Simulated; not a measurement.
Ge

```yaml
crystal:
  lattice:
    - [2.79430, 0.00000, 0.00000]
    - [0.00000, 5.20103, 0.00000]
    - [0.00000, 0.00000, 2.69823]
  atoms:
    - { symbol: Ge, position: [0.00000, 0.50000, 0.00000] }
    - { symbol: Ge, position: [0.50000, 0.00000, 0.00000] }
```

Space group Cmmm; a cell that goes back to a database of computed crystals (as listed there, or changed since), not necessarily the ambient phase; computed pressure about −3 GPa in this cell.

Method: Kohn-Sham DFT of a periodic cell, r2SCAN, built-in PAW.

> Predict the valence pseudo-density and electron localisation function between the atoms.

Ge–Ge (2.70 Å): ρ is about 0.37 e/Å³ halfway; the ELF peaks at about 0.70 between the atoms.

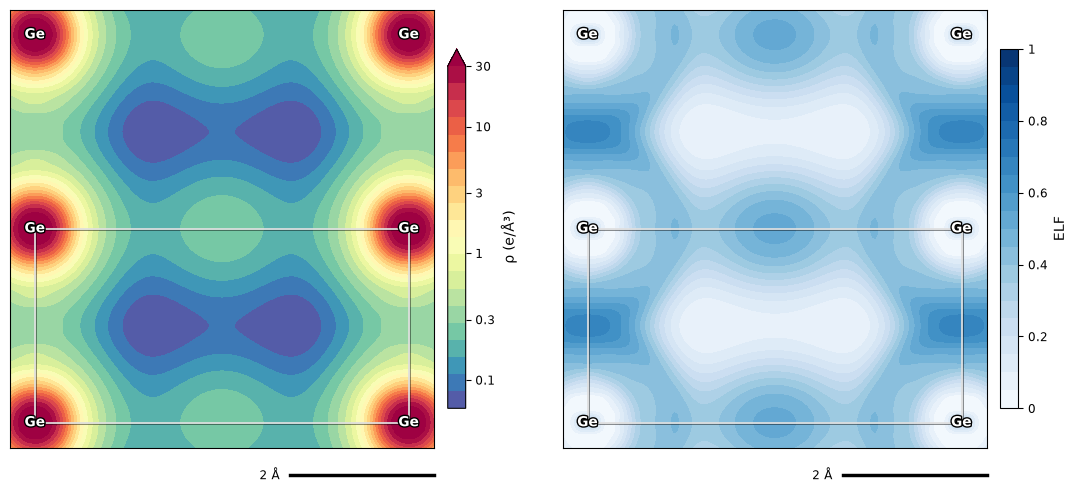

Computed valence pseudo-density and electron localisation function on the (100) plane of the conventional cell, in this order. 

In a PAW calculation such maps are meaningful between the atoms, not at the nuclei.

Cost: the r2SCAN band structure behind this took 4.1 s on 2 threads of Arm Neoverse V2, with a peak memory of 0.39 GiB. Command: `dft run input.yaml --threads 2 --pin off --max-ram 5632MiB --backend cpu --events-out ev --progress --plain --runs-dir out`. The host was shared, so the time is rough. The program was a development build.
